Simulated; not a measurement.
**Al₂Ni₃: density, localisation and related maps**

The calculation's input:

```
crystal:
  lattice:
    - [2.8617363098, 0.0, 0.0]
    - [0.0, 2.8617363098, 0.0]
    - [0.0, 0.0, 14.0063278399]
  atoms:
    - { symbol: Al, position: [0.5, 0.5, 0.1909463661] }
    - { symbol: Al, position: [0.5, 0.5, 0.397450019] }
    - { symbol: Al, position: [0.5, 0.5, 0.602549981] }
    - { symbol: Al, position: [0.5, 0.5, 0.8090536339] }
    - { symbol: Ni, position: [0.0, 0.0, 0.9039772584] }
    - { symbol: Ni, position: [0.0, 0.0, 0.0960227416] }
    - { symbol: Ni, position: [0.0, 0.0, 0.2950441708] }
    - { symbol: Ni, position: [0.0, 0.0, 0.5] }
    - { symbol: Ni, position: [0.0, 0.0, 0.7049558292] }
    - { symbol: Ni, position: [0.5, 0.5, 0.0], spin: 0.59 }
basis:
  ecutwfc: 500
kpoints:
  mp_grid: { grid: [12, 12, 4] }
  band_path:
    path:
      - [[0.0, 0.0, 0.0], [0.0, 0.5, 0.0], [0.5, 0.5, 0.0], [0.0, 0.0, 0.0], [0.0, 0.0, 0.5], [0.0, 0.5, 0.5], [0.5, 0.5, 0.5], [0.0, 0.0, 0.5]]
      - [[0.0, 0.5, 0.0], [0.0, 0.5, 0.5]]
      - [[0.5, 0.5, 0.0], [0.5, 0.5, 0.5]]
    npoints: 14
hamiltonian:
  xc: r2scan
scf:
  occupations: { method: gaussian, width: 0.1 }
  n_extra_bands: 25
output:
  forces: true
  stress: true
  eigenvalues: true
  populations: true
  dos: { projected: true, de: 0.02, nscf_kmesh: { grid: [18, 18, 6] } }
  bader: true
  write_density: true
  write_potential: true
  elf: true
  volumetric_format: npy
magnetization:
  spin_polarized: true
checkpoint:
  read: start.run
  write: ck
  compress: false
  write_wavefunctions: false
  write_every: 100000
```

Run with:

```sh
dft run input.yaml --threads 2 --pin off --max-ram 5120MiB --backend cpu --events-out ev --progress --plain --runs-dir out
```

Below, planes, directions and counts refer to the conventional cell (a = 2.86 Å, b = 2.86 Å, c = 14.01 Å, α = 90.00°, β = 90.00°, γ = 90.00°).

Space group P4/mmm; a cell that goes back to a database of computed crystals (as listed there, or changed since), not necessarily the ambient phase; spin-polarised.

All numbers below come from an electronic-structure code, DFT r2SCAN, scalar-relativistic, plane waves, PAW.

In a PAW calculation such maps are meaningful between the atoms, not at the nuclei.

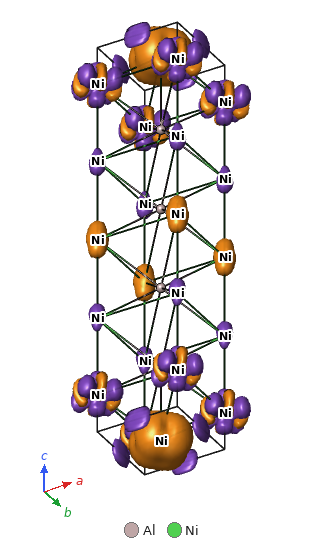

Figure 1. Isosurfaces of the spin density (up minus down) at +0.008 (orange) and −0.008 e/Å³ (purple), seen at an oblique angle. Sticks mark near contacts.

> Which atoms carry the moments, and with what signs?

The largest spin moments sit on Ni: +0.5 μB in one cell of 10 atoms: parallel main moments, as they must be, since the calculation's own cell holds one magnetic site. The cell of the calculation (10 atoms) carries 0.5 μB of net spin moment.

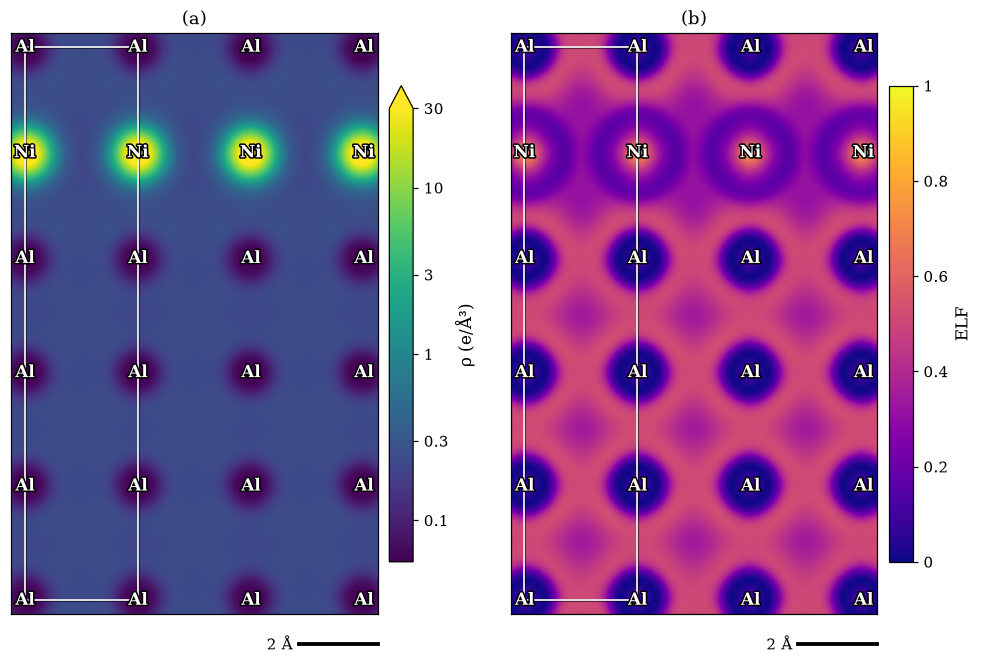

Figure 2. (a) valence charge density (pseudo); (b) ELF on the (100) plane of the conventional cell.

> What does the map show?

Atoms in the plane: Al and Ni. Al–Ni (2.67 Å): the density is about 0.27 e/Å³ at the midpoint; the ELF is about 0.40 at the midpoint. Between the atoms the lowest density in this plane is 0.2 e/Å³. The features right at Ni lie inside the PAW spheres, where the map follows smoothed inner orbitals and isn't to be read closely.

> Does the calculation give a band gap?

It is metallic or semimetallic at this level of theory: no gap opens.

> How much charge does the calculation move between the atoms?

Electrons move from Al towards Ni. Bader charges: Al +1.87 to +1.94 and Ni −1.87 to −0.13 e.

Run time: the run behind this (10 atoms in its input, 3 SCF iterations) took 3 min of wall time on 2 threads of Intel Xeon 6975P-C (Granite Rapids), with a peak memory of 2.5 GiB. The host was shared, so the time is rough. The program was a development build.
